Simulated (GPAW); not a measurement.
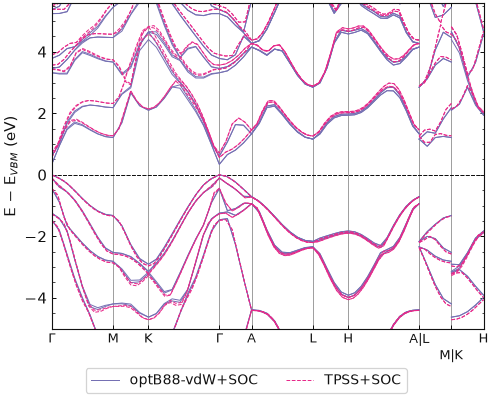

Band structures of wurtzite GaAs, space group P6_3mc, 4 atoms in the cell (a = 3.994 Å, c = 6.586 Å (hexagonal axes)), by two methods on the same cell. Each is counted from its own valence-band top.

### How do the methods compare?

optB88-vdW+SOC gives a gap of 0.34 eV along the path and TPSS+SOC gives a gap of 0.56 eV along the path.

Settings. optB88-vdW+SOC: GPAW PAW data sets (gpaw-data 1.2.1), spin-orbit coupling, no magnetisation, 6×6×3 k mesh, 600 eV cutoff, Fermi-Dirac smearing of 0.05 eV (GPAW 26.7.0). TPSS+SOC: GPAW PAW data sets (gpaw-data 1.2.1), spin-orbit coupling, no magnetisation, 6×6×3 k mesh, 600 eV cutoff, Fermi-Dirac smearing of 0.05 eV (GPAW 26.7.0).

Spin-orbit coupling was added after a scalar SCF, so levels and gaps hold it while energy, forces, pressure and moments don't. This program's spin-orbit splittings come out too wide for heavy elements. The PAW data sets were made with another functional. LDA, GGA and most meta-GGA functionals understate gaps. The usual form of GaAs is zincblende. The potentials hold the d shell of Ga in the core, which widens gaps.

Wall time of the runs with 4 atoms in the input: optB88-vdW band structure, 60 s; TPSS band structure, 4.6 min. They ran on one thread of Arm Neoverse V1. Each time covers all that its run computed. The hosts were shared with other jobs, which can slow a run.
